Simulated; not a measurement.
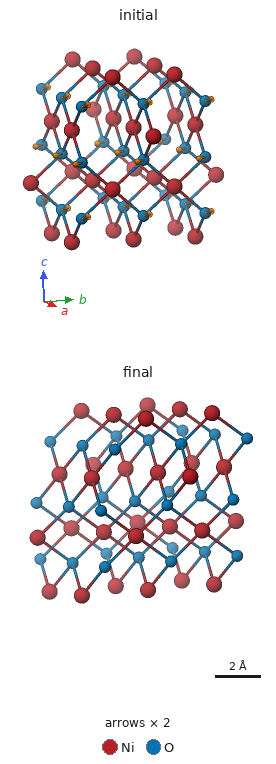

The structure of a crystal of NiO (a generated structure, set up in C2/c) (coarse preliminary run) before (top) and after (bottom) a relaxation, at one scale. The orange arrows give the displacements (the part carried along by the change of the cell is left out), magnified 2 times.

A ball-and-stick model of the atoms within 5.0 Å of the atom that moves most (axes of the cell of the calculation), seen slightly off an axis.

Case: Cu → Ni on all its sites, cell and atoms relaxed.

Method: DFT PBE+U, scalar-relativistic, plane waves, PAW. Settings: plane-wave cutoff 420 eV; k-point mesh 8 × 8 × 4; occupations gaussian; smearing width 0.1 eV; U Ni 6.2 eV; collinear spin; cell and atoms relaxed; force threshold 0.05 eV/Å; at most 60 steps.

### What changed between the two?

The run was cut off at its time limit before the relaxation converged, so the last structure is only a point on the way. The energy falls by 0.882 eV per cell of the calculation in 11 accepted moves (12 points after the start). The largest force component goes from 0.29 to 0.36 eV/Å. Pressure: 25.75 GPa at the start and −5.64 GPa at the end. At 1 point the geometry stayed and the basis and grid were re-selected for the new cell (energy shift of 45.1 meV per cell of the calculation at most each time). The largest moves relative to the cell, 0.43 Å, are those of O atoms. Ni stays in place. The volume changes by +2.0 %, with a = b 2.887 → 2.971 Å (+2.9 %), c 5.040 → 5.338 Å (+5.9 %), α 90.1° → 81.7°, β 90.1° → 81.7°, γ 89.8° → 67.5°. Among the contacts that change: Ni–O 1.916 → 2.077 Å, Ni–O 1.916 → 2.008 Å. Among the angles between lasting bonds that change: Ni–O–Ni 115.7° → 157.4°, Ni–O–Ni 115.5° → 100.4°, Ni–O–Ni 115.9° → 105.6°. Within 0.06 Å the space group is P4_2/mmc at the start and C2/c at the end; at a tighter tolerance it can be lower. The program noted that the starting moments weren't kept. The run took 5.4 min on 2 threads of Intel(R) Xeon(R) Platinum 8488C (Sapphire Rapids), on a shared host, peak memory 0.88 GiB.
